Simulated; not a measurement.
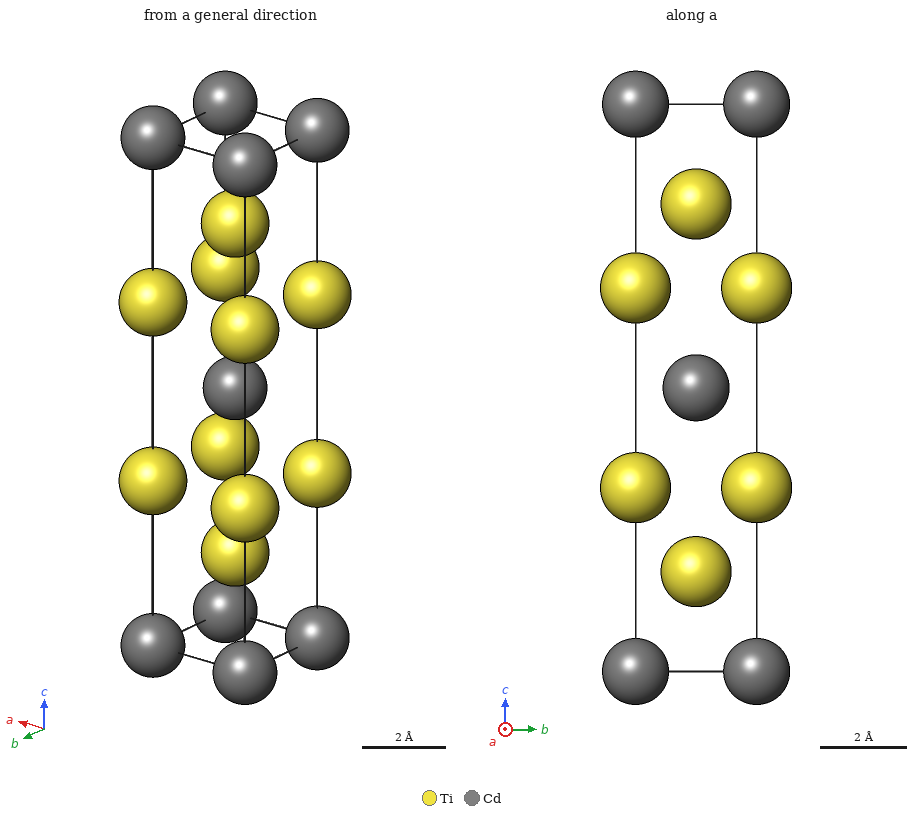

View from a general direction and along the a axis, drawn as a spheres-only model. One conventional unit cell is framed, with atoms on its boundary repeated.

The cell measures a = 2.83 Å, b = 2.83 Å, c = 13.24 Å, α = 90.00°, β = 90.00°, γ = 90.00°.

Question: Determine the stoichiometry.

Answer: Ti2Cd. The cell holds 4 Ti, 2 Cd, counting shared atoms by their share.

Question: What kind of lattice is this?

Answer: Body-centred tetragonal.

Question: Give the space group.

Answer: I4/mmm (No. 139), with Ti on 4e and Cd on 2a.

The initial geometry was a structure as deposited in the Crystallography Open Database. The cell was then strained or its atoms displaced on purpose. It was the input of a calculation with the program.

At this level of theory the run's own cell isn't at rest (stretched, at -4 GPa), so its distances can differ from those at equilibrium, the more so the softer the solid.

Cost: the run behind this (3 atoms in its input) took 22 s on one thread of Arm Neoverse V1, with a peak memory of 0.64 GiB. The host was shared, and the program was a development build.
